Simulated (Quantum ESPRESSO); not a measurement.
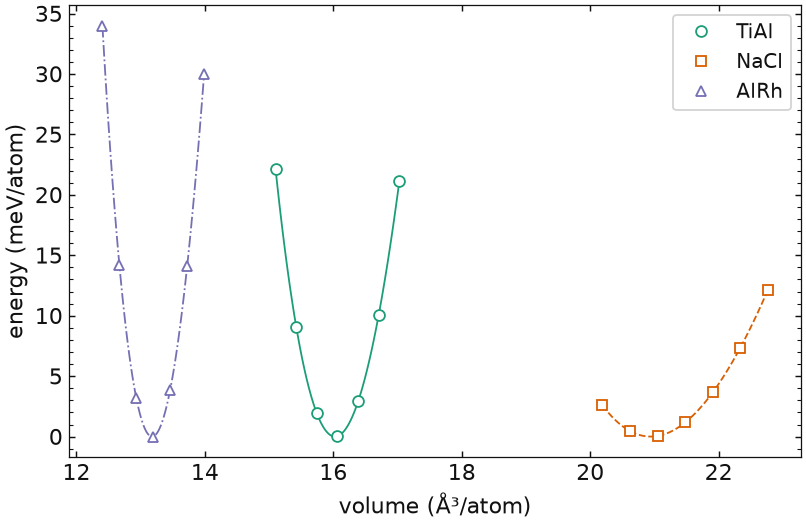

The figure shows the energy against volume, with one curve for each compound, for AlRh, NaCl and TiAl (all in space group Pm-3m (No. 221)).

How it was computed, with Quantum ESPRESSO 7.5: plane-wave DFT, no spin polarisation; energies at scaled volumes of the given cell, shape and fractions fixed, counted from the fit's minimum, third-order Birch-Murnaghan fit. Level: r2SCAN.

| setting | value |
| --- | --- |
| occupations | Fermi–Dirac |
| smearing width | 0.05 eV |
| potentials | SG15 PBE 1.2 |

Settings that differ: TiAl: density cutoff 4080 eV, wave cutoff 1020 eV, k mesh 6×6×6; NaCl: density cutoff 3810 eV, wave cutoff 952 eV, k mesh 6×6×6; AlRh: density cutoff 4080 eV, wave cutoff 1020 eV, k mesh 7×7×7.

Give the values behind the plot as a table.

TiAl:
| volume (Å³/atom) | energy (meV/atom) |
| --- | --- |
| 15.10 | 22.13 |
| 15.42 | 9.10 |
| 15.74 | 1.92 |
| 16.06 | 0.04 |
| 16.39 | 2.91 |
| 16.71 | 10.09 |
| 17.03 | 21.16 |

NaCl:
| volume (Å³/atom) | energy (meV/atom) |
| --- | --- |
| 20.19 | 2.59 |
| 20.62 | 0.49 |
| 21.05 | 0.02 |
| 21.48 | 1.17 |
| 21.91 | 3.68 |
| 22.34 | 7.36 |
| 22.77 | 12.14 |

AlRh:
| volume (Å³/atom) | energy (meV/atom) |
| --- | --- |
| 12.40 | 33.99 |
| 12.67 | 14.22 |
| 12.93 | 3.19 |
| 13.20 | 0.01 |
| 13.46 | 3.89 |
| 13.72 | 14.12 |
| 13.99 | 30.01 |

Note: coarse mesh (TiAl, AlRh); potentials made for another functional; this file of cl or i parts from the other sets (NaCl).

Time and hardware: 3 timed runs behind this (r2SCAN equation of state; inputs of 2 atoms) needed 5.3 to 13 min of wall time each, on 2 to 4 MPI ranks of various Arm Neoverse and Intel Xeon processors. Launch command of the longest: `OMP_NUM_THREADS=1 mpirun -n 2 pw.x -nk 2 -in pw.in > pw.out`. The hosts were shared with other jobs, which can slow a run.
